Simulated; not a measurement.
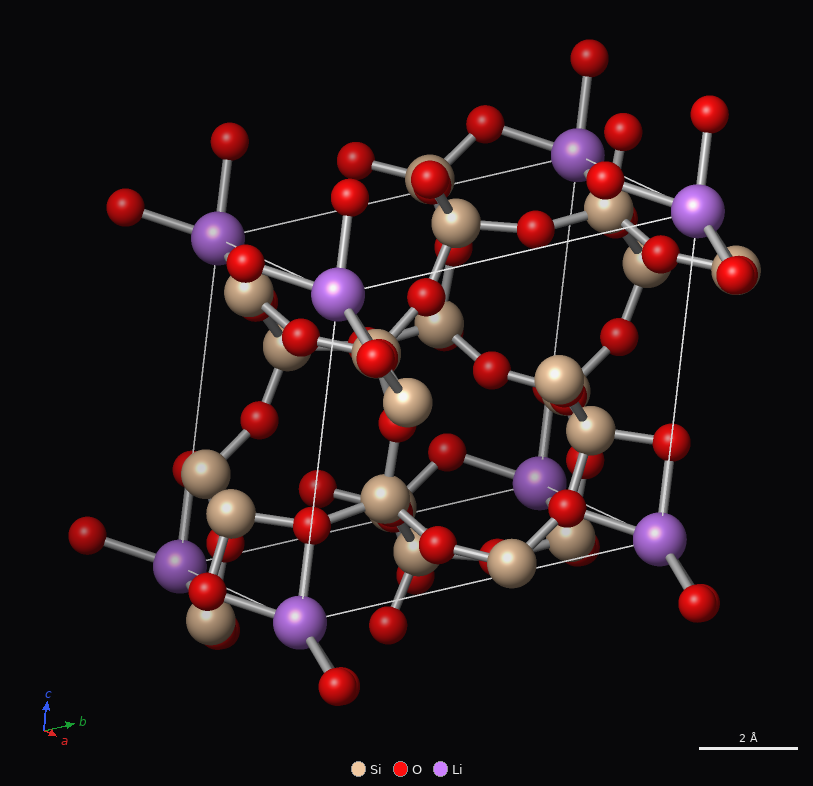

Drawn in the ball-and-stick manner and seen slightly off an axis. The edges of the simulation cell are marked. Neighbours across the faces are drawn wherever a bond reaches them. Cell: a = 7.567 Å, b = 7.567 Å, c = 7.567 Å, α = 71.51°, β = 71.51°, γ = 71.51°.

- The formula is LiSi$_{9}$O$_{18}$.
- Its symmetry is the lowest possible, P1.
- There are 28 atoms in the cell: 1 Li, 9 Si, 18 O.
- Si bonds to four O in a distorted tetrahedral arrangement at about 1.6 to 1.7 Å. Each Li atom is coordinated by four O at about 2.0 Å.
- The bonds build a three-dimensional framework.

Source of the structure: a structure listed in the Materials Project, repeated into a supercell with a point defect put in. The atoms were relaxed in a fixed cell with DFT PBE, scalar-relativistic, plane waves, PAW.

Time and hardware: the PBE relaxation behind this (28 atoms in its input) took 4.5 min of wall time on 4 threads of Arm Neoverse V2, with a peak memory of 1.1 GiB. The host was shared with other jobs. The program was a development build.
